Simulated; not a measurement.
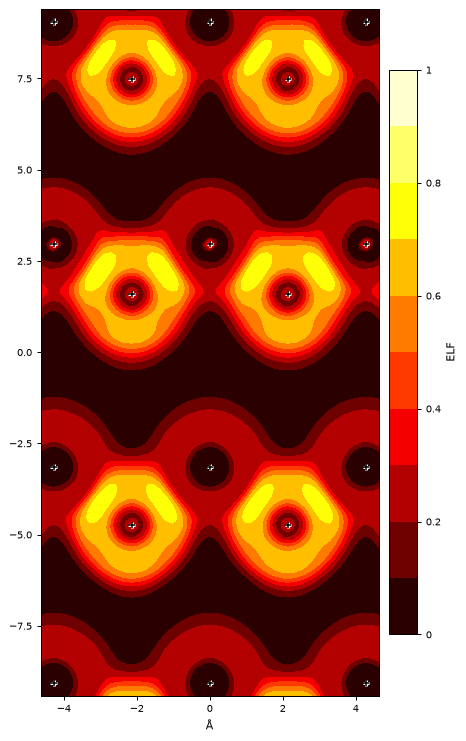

The electron localisation function on a plane through atoms (crosses mark nuclei in the plane).

Method: DFT PBEsol, scalar-relativistic, plane waves, PAW.

Candidates:
A. Ti, a = 2.90 Å, b = 2.90 Å, c = 4.59 Å, α = 90.00°, β = 90.00°, γ = 120.00°. Space group P6₃/mmc; computed without spin polarisation.
B. In2GaAs3, a = 4.28 Å, b = 4.28 Å, c = 18.12 Å, α = 90.00°, β = 90.00°, γ = 90.00°. Space group I-4m2; a cell that goes back to a database of computed crystals (as listed there, or changed since), not necessarily the ambient phase; computed pressure about −3 GPa in this cell.

Q: Which candidate gave the map?

A: Candidate B: In2GaAs3 on the (010) plane of the conventional cell, which holds In, Ga and As. Ga–As (2.54 Å): the ELF peaks at about 0.75 between the atoms. In–As (2.66 Å): the ELF peaks at about 0.75 between the atoms.

Wall time of the runs: PBEsol cell relaxation (2 atoms), 20 s on one thread of Intel Xeon 6975P-C (Granite Rapids); PBEsol single point (6 atoms), 7.5 min on one thread of Arm Neoverse V1. This isn't a like-for-like benchmark. The hosts were shared, and the program was a development build.
